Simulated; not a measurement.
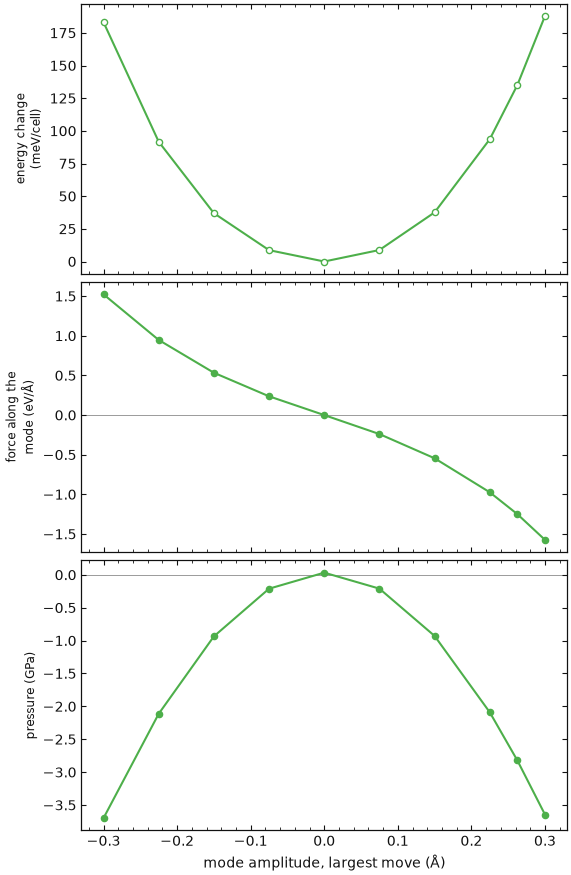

The figure shows the energy change, force along the mode and pressure against mode amplitude for SiO₂, space group P3_121 (No. 152).

Cell as given: a = 5.020 Å, b = 5.020 Å, c = 5.509 Å, α = 90.00°, β = 90.00°, γ = 120.00°; 9 atoms.

Computed with an electronic-structure code: a normal mode of the cell frozen into a crystal at growing amplitude, by plane-wave density functional theory with PAW datasets, free energies less that of the undisturbed cell, pressure positive in compression; scalar-relativistic. Level: PBE, no spin polarisation.

- wave cutoff: 420 eV
- k mesh: 6×6×4
- occupations: Gaussian
- smearing width: 0.05 eV
- k shift: (0, 0, 0) (mesh steps)
- start: relaxed

Give the values behind the plot as a table.

| mode amplitude, largest move (Å) | energy change (meV/cell) | force along the mode (eV/Å) | pressure (GPa) |
| --- | --- | --- | --- |
| −0.3000 | 183.2 | 1.52 | −3.699 |
| −0.2250 | 91.7 | 0.95 | −2.113 |
| −0.1500 | 37.0 | 0.53 | −0.936 |
| −0.0750 | 8.7 | 0.24 | −0.211 |
| 0.0000 | 0.0 | 0.00 | 0.033 |
| 0.0750 | 8.8 | −0.24 | −0.210 |
| 0.1500 | 37.6 | −0.54 | −0.929 |
| 0.2250 | 93.6 | −0.97 | −2.090 |
| 0.2625 | 135.1 | −1.25 | −2.822 |
| 0.3000 | 187.9 | −1.57 | −3.644 |

Time and hardware: 10 of the runs behind this (PBE single point; inputs of 9 atoms) took 7.6 to 32 s of wall time each (median 23 s), on 2 threads of Intel Xeon at 2.5 GHz (Skylake/Cascade Lake). Launch command: `dft run input.yaml --threads 2 --pin off --max-ram 5120MiB --backend cpu --events-out ev --progress --plain --runs-dir out`. The hosts were shared with other jobs. The program was a development build.
